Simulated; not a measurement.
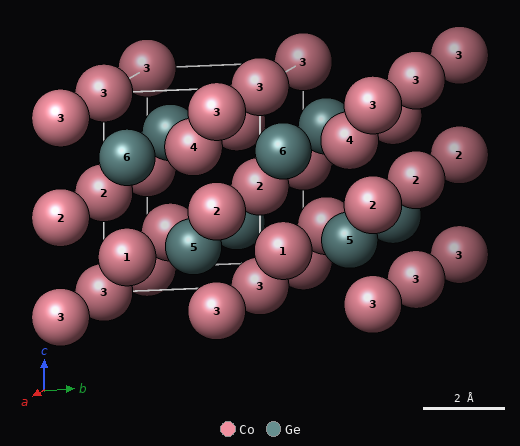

Reference structure: solid Co₂Ge (set up in P6_3/mmc). A spheres-only model of the cell of the calculation, repeated 2 × 2 × 1 with one cell outlined, seen slightly off an axis.

The calculation used an electronic-structure code, DFT PBE, scalar-relativistic, plane waves, PAW. Settings: plane-wave cutoff 420 eV; k-point mesh 12 × 12 × 8; occupations gaussian; smearing width 0.1 eV; no spin polarisation.

Change: Biaxial strain in the a–b plane, −2.0 %, is applied. The c axis and the atoms are relaxed.

What is the effect?

Answer. The drawn cell changes as follows: a = b 3.999 → 3.919 Å (−2.0 %), c 5.008 → 5.066 Å (+1.2 %); the volume changes by −2.8 %. The atoms keep their places relative to the cell (all moves are under 0.005 Å). Some distances before and after: Co–Ge 2.309 → 2.263 Å, Co–Co 2.627 → 2.593 Å, Co–Ge 2.627 → 2.593 Å, Co–Ge 2.504 → 2.533 Å. The space group stays P6_3/mmc (No. 194). The energy rises by 15.3 meV per atom. The pressure goes from 0.0 to 7.4 GPa. The principal stresses (compression positive) are 0.0 GPa along c and 11.1 GPa across it.

Drawn alike, the variant:

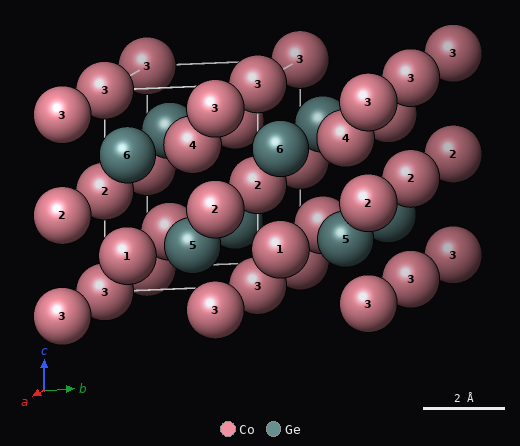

Wall time of the runs with 6 atoms in the input, where recorded: PBE single point, 15 s; PBE cell relaxation, 96 s. They ran on one thread of AMD EPYC 7R43 (Zen 3). The times give a sense of scale, and aren't a controlled comparison. The hosts were shared, and the program was a development build.
